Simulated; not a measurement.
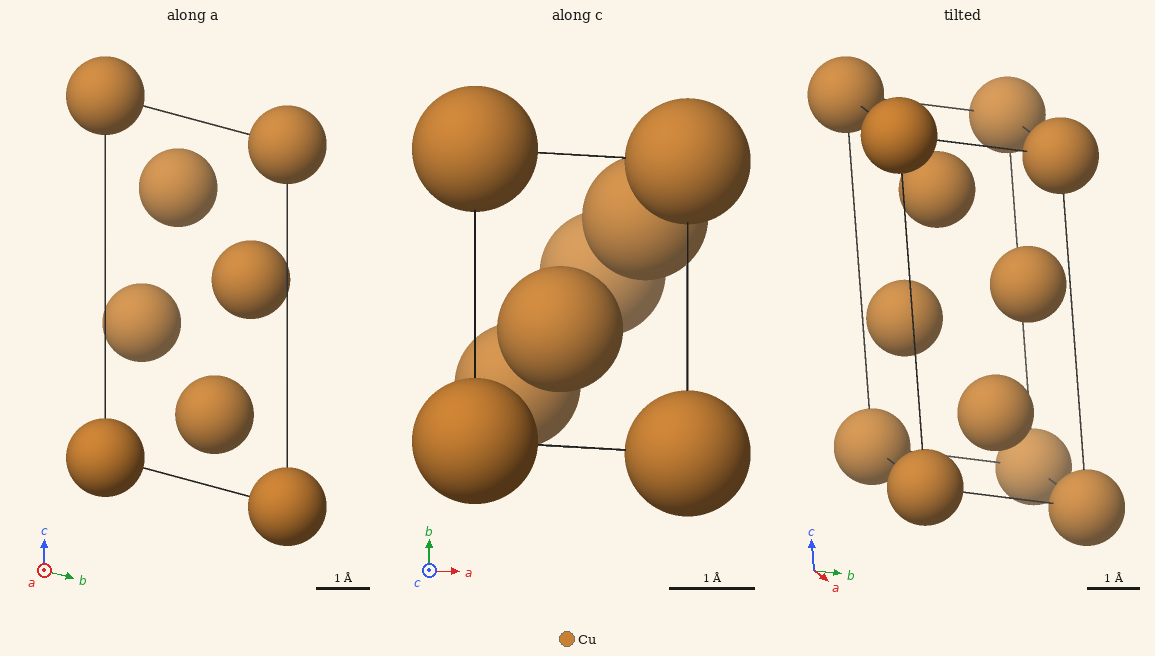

The image is a spheres-only drawing of a crystal, viewed along the a axis, along the c axis and slightly off an axis. Lines trace the edges of the unit cell.

The box has a = 2.563 Å, b = 3.574 Å, c = 6.978 Å, α = 104.73°, β = 100.43°, γ = 90.54°.

How many atoms does the cell contain?

5 (copper), counting shared atoms by their share.

Which higher symmetry does the arrangement come close to?

Strictly the space group is C2/m (No. 12, within 0.01 Å). It is a distorted form of a face-centred cubic structure, space group Fm-3m (No. 225) within 0.25 Å: face-centred cubic (Cu type).

Its origin is a structure based on an entry of the Crystallography Open Database. The cell was then strained or its atoms displaced on purpose. A calculation with the program used it as input.

A run of the PBE single point behind this (5 atoms in its input) needed 8 s (wall time) on 8 threads of Arm Neoverse V1, with a peak memory of 1.1 GiB. The host was shared with other jobs. The program was a development build.
